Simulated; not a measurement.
Molecular dynamics, with input and output: MoS$_{2}$

- system: MoS$_{2}$ (P1, 24 atoms in the cell)
- method: DFT PBE, scalar-relativistic, plane waves, PAW, PAW set soft_1, no spin polarisation

The structure derives from an entry of the Crystallography Open Database. The run did not end well. One setting was made poor on purpose. It belongs to a series of runs on one base structure; here: an input spoilt on purpose. Figures and captions count atoms from 1; the log counts them from 0 in places.

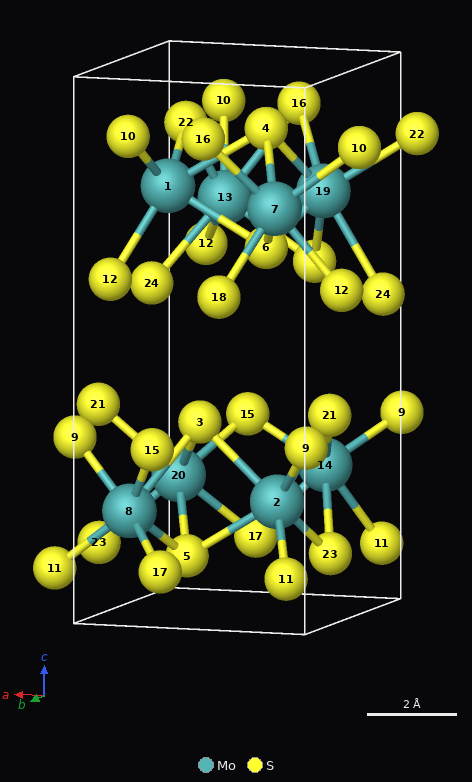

The input geometry (ball-and-stick view of the cell of the calculation, set on other vectors, seen at an oblique angle; bonded neighbours outside the cell are drawn too; atoms are numbered from 1 in the order of the input). An atom can appear more than once, as a periodic image.

## Input file
```yaml
crystal:
  lattice:
    - [-3.22096, -5.578866, 0.0]
    - [4.83144, -2.789433, 0.0]
    - [0.0, 0.0, 12.526069]
  atoms:
    - { symbol: Mo, position: [0.44637922, 0.2234373, 0.22412006] }
    - { symbol: Mo, position: [0.42852485, 0.70272565, 0.79120029] }
    - { symbol: S, position: [0.41883924, 0.37288627, 0.65135331] }
    - { symbol: S, position: [0.45634813, 0.64424253, 0.1113168] }
    - { symbol: S, position: [0.42104443, 0.31652189, 0.89731895] }
    - { symbol: S, position: [0.47422246, 0.63722135, 0.33025173] }
    - { symbol: Mo, position: [0.1761142, 0.79574641, 0.23657309] }
    - { symbol: Mo, position: [0.14472214, 0.18164315, 0.79990844] }
    - { symbol: S, position: [0.21116632, 0.91880669, 0.6744496] }
    - { symbol: S, position: [0.16917833, 0.16579851, 0.11673237] }
    - { symbol: S, position: [0.18873213, 0.84041993, 0.91407184] }
    - { symbol: S, position: [0.25058392, 0.05526908, 0.38563492] }
    - { symbol: Mo, position: [-0.08331558, 0.2754154, 0.27494649] }
    - { symbol: Mo, position: [-0.03319891, 0.68777409, 0.75932144] }
    - { symbol: S, position: [-0.0338803, 0.35364907, 0.67275442] }
    - { symbol: S, position: [-0.01848982, 0.56871505, 0.10107658] }
    - { symbol: S, position: [-0.10830485, 0.41906554, 0.89011074] }
    - { symbol: S, position: [-0.06098155, 0.65348724, 0.38567674] }
    - { symbol: Mo, position: [0.69382776, 0.79322158, 0.23810653] }
    - { symbol: Mo, position: [0.68731296, 0.16999726, 0.76963543] }
    - { symbol: S, position: [0.64068831, 0.84224609, 0.64429224] }
    - { symbol: S, position: [0.74621137, 0.17703797, 0.12883497] }
    - { symbol: S, position: [0.69325757, 0.8236324, 0.90086609] }
    - { symbol: S, position: [0.71422003, 0.04258122, 0.42311197] }
basis:
  ecutwfc: 420.0
kpoints:
  mp_grid: { grid: [2, 3, 1] }
hamiltonian:
  xc: pbe
  pseudopotentials: { kind: paw, paw: { folder: soft_1 } }
scf:
  occupations: { method: fermi_dirac, width: 0.3 }
  lower_state_search: "off"
  max_iter: 3
md:
  timestep: 1.5
  n_steps: 25
  ensemble: nvt_langevin
  temperature: 2800.0
  initial_velocities: maxwell_boltzmann
  seed: 745782
  friction: 0.02
```

Run on 2 threads of Intel Xeon (Granite Rapids), 32 GiB of memory available, shared host.

Launched with:
```bash
dft run input.yaml --threads 2 --pin off --max-ram 5120MiB --backend cpu --events-out ev --progress --plain --runs-dir out
```

## The program's output
```
Warning: md: disabling space-group detection — thermal motion breaks the input geometry's symmetry, so no spatial operation reduces the k-mesh or symmetrises the density; time reversal is kept, so that k and −k are solved as one point where they differ and the mesh holds both, and exact exchange and, on two spinor components, a DFT+U term hold to it where the run has them: on two components no moment then forms, and a state that bears one, which a typed moment (crystal.atoms[].spin; refused beside efield: under a hybrid functional) reaches, can lie lower, under hf by electronvolts; crystal.symmetry.detect: false (a key that needs symmetry detection or time reversal refuses this as the deck is read) with time_reversal: false beside it drops time reversal too
band count auto-derived: 139 (N_el = 208.0; filled up to band 104; 128 by the electrons, moments and atoms)
Engine: dft, x86_64-unknown-linux-gnu
Pseudopotentials: kind: paw
Pseudopotential: Mo, paw, valence charge 14, recommended cutoff 420 eV (normal), [file]
Pseudopotential: S, paw, valence charge 6, recommended cutoff 420 eV (normal), [file]
Functional definition: PBE
  parameter kappa = 0.804
  parameter beta = 0.06672455060314922
  exchange = pbe_x(kappa = kappa, mu = beta*pi^2/3)
  correlation = pbe_c(beta = beta)
Crystal: 24 atoms, lattice volume = 450.169 Å³
Basis set: ecut = 420 eV, 8811 PW (Γ), exchange–correlation on 90×80×180 points (8 copies of the dense FFT grid, shifted against one another)
Bands: 139, of which v1, the nominal top of the filled ones, is band 104 counted from 1 (103 counted from 0)
Symmetry: 1 space group operations
k-points: 4 of 6 (time reversal used)
Non-local potential: Mo, projectors of the file, l = 0: 3, l = 1: 2, l = 2: 2, l = 3: 1
Non-local potential: S, projectors of the file, l = 0: 2, l = 1: 2, l = 2: 1
PAW form: soft (Blöchl's): semilocal exchange-correlation on the pseudo side does not see the compensation charge
PAW one-centre angular grid: Mo, 590 points (default); XC on 64 Gauss nodes
PAW one-centre angular grid: S, 110 points (default); XC on 64 Gauss nodes
Initial density: superposition of atomic densities (chi_scale 0.1, normalization cell, long waves kept (reshape's long-wave potential 0.12 eV rms))
Initial wavefunctions: pseudopotential atomic-orbital guess
Functional: x = pbe(κ = 0.804, μ = 0.2195149727645171), c = pbe(β = 0.06672455060314922)
SCF iter   1: F=—  HF=-54094.983030 eV  |F-HF|=—  |Δ(HF+E_count)|=         —  Δρ=5.76e-2  dr2=2.12e1  ethr=3.10e-3  ⟨swp⟩=1.0  Hψ=3460  notcnv=0
preconditioner: auto → LDOS  [metal: Δε(μ)=0.161 eV  Ē_g=8.406 eV  σ=0.300 eV  W_gap=0.13  n_scr=100 (ndim 8)  ℏωp=21.0 eV  f_vac=0.031  D(μ)=8.35/eV (n_scr^D=50)  β→1.0]
SCF iter   2: F=—  HF=-54095.158371 eV  |F-HF|=—  |Δ(HF+E_count)|=   1.75e-1  Δρ=5.30e-2  dr2=1.97e1  ethr=3.10e-3  ⟨swp⟩=1.0  Hψ=2533  notcnv=0
SCF iter   3: F=—  HF=-54089.279735 eV  |F-HF|=—  |Δ(HF+E_count)|=    5.88e0  Δρ=7.18e-3  dr2=3.24e-1  ethr=3.10e-3  ⟨swp⟩=1.0  Hψ=2023  notcnv=0
Error: did not converge after 3 iterations: dr2 = 3.24e-1 (threshold 2.40e-8), under the density mixer `msr1`, which `scf.mixing.algorithm: auto` chose by the deck's other keys (type `scf.mixing.algorithm: msr1` to keep it); raise `scf.max_iter`, which need not help a stalled SCF, or adjust the mixing (`scf.mixing`) or, under a smearing, its width (`scf.occupations.width`, in either direction: another width is another result); this run sums exchange and correlation on more points than the dense box has (`basis.xc_grid`), where a deck that converges on the dense box may not converge: try another level (where the key is left out runs that use forces, runs that use the stress, dielectric runs by a finite field, finite-displacement phonons, runs of phonons.displacement_patterns under a GGA or a meta-GGA, phonons by method: dfpt, dielectric runs by the response, runs on support functions, runs on PAW files under a meta-GGA or a hybrid on one, runs at kind: all_electron or under a hybrid on a GGA, runs under a text's formulas of a gradient, and runs on PAW files that evaluate rPW86 or Becke's exchange or LYP's correlation can take a finer level, which can go by the root key accuracy; a number is taken as typed), or, where it is served, `1`, the dense box, on which forces and the stress change with where the atoms sit on the grid; a lower level also moves a field's Born charges, by the response (dielectric, § Limitations, in the input reference) or by a finite field; under a meta-GGA, try another mixer (`scf.mixing.algorithm: anderson` or `broyden`); mind that the stability of the state on which such a run converges can go unchecked at the default of `scf.lower_state_search`; see `basis.xc_grid`, Limitations; the deck sets no `scf.convergence.dr2_threshold`, so that threshold comes from the default of an `md:` run, which is tighter than a plain SCF's — the other mixer that `auto` picks from is left to try (`scf.mixing.algorithm: broyden`); it can need more iterations, either can converge an SCF that the other leaves open, and the two can end on different states; the input reference at `scf.mixing.algorithm` says more, and from which start to try it
```

## What the run reported

| quantity | value |
| --- | --- |
| outcome | not converged |
| space group of the start (tolerance 0.01 Å) | P1 (1) |
| wall time | 5.3 s (CPU time 10 s) |
| peak memory | 0.95 GiB |

The run did not converge: “did not converge after 3 iterations: dr2 = 3.24e-1 (threshold 2.40e-8), under the density mixer `msr1`, which `scf.mixing.algorithm: auto` chose by the deck's other keys (type `scf.mixing.algorithm: msr1` to keep it) …” Its last values aren't those of a finished run. A deliberately poor setting: bad input.
